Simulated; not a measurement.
Start from this file.

```xyz
2
Lattice="3.0394 0.0000 0.0000 -1.5197 2.6322 0.0000 0.0000 0.0000 4.8590" Properties=species:S:1:pos:R:3 pbc="T T T"
Al    0.0000    1.7548    1.2148
Al    1.5197    0.8774    3.6443
```

Q: Characterise the structure given above.

A: The element is aluminium. Symmetry: P6_3/mmc (No. 194), primitive hexagonal lattice. The prototype is hexagonal close-packed (Mg type). The cell holds two atoms. Around each Al lie twelve Al in an anticuboctahedral arrangement at 3.00 to 3.04 Å. The bonds build a three-dimensional framework.

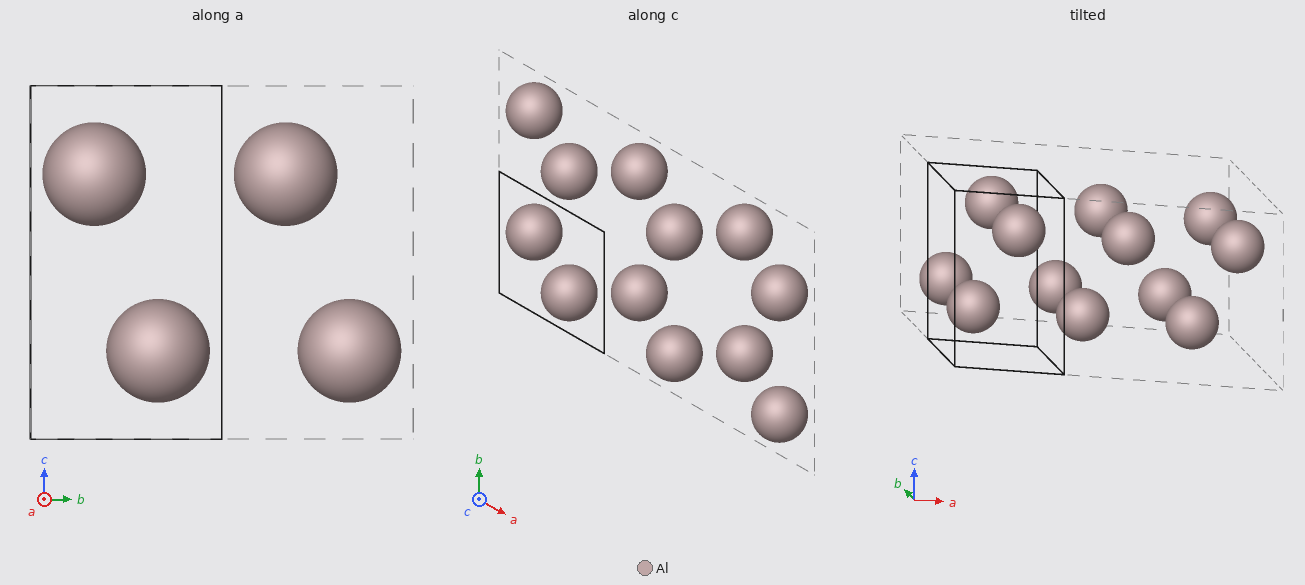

Spheres-only model, viewed along the a axis, along the c axis and slightly off an axis. Shown are 3×2×1 repeats of the conventional unit cell, one of them outlined in solid lines.

The model was built from a measured structure from the Crystallography Open Database, with elements exchanged, so it need not be a known form of the compound. The cell was then strained or its atoms displaced on purpose. A calculation with the program used it as input.

At this level of theory the cell isn't at rest (stretched, at -9 GPa), so its distances can differ from those at equilibrium, the more so the softer the solid.

Cost: the PBEsol single point behind this (2 atoms in its input) took 4.3 s (wall time) on one thread (processor not recorded). The command was `dft run input.yaml --threads 1 --pin off --max-ram 1331MiB --backend cpu --events-out ev --progress --plain --runs-dir out`. The program was a development build.
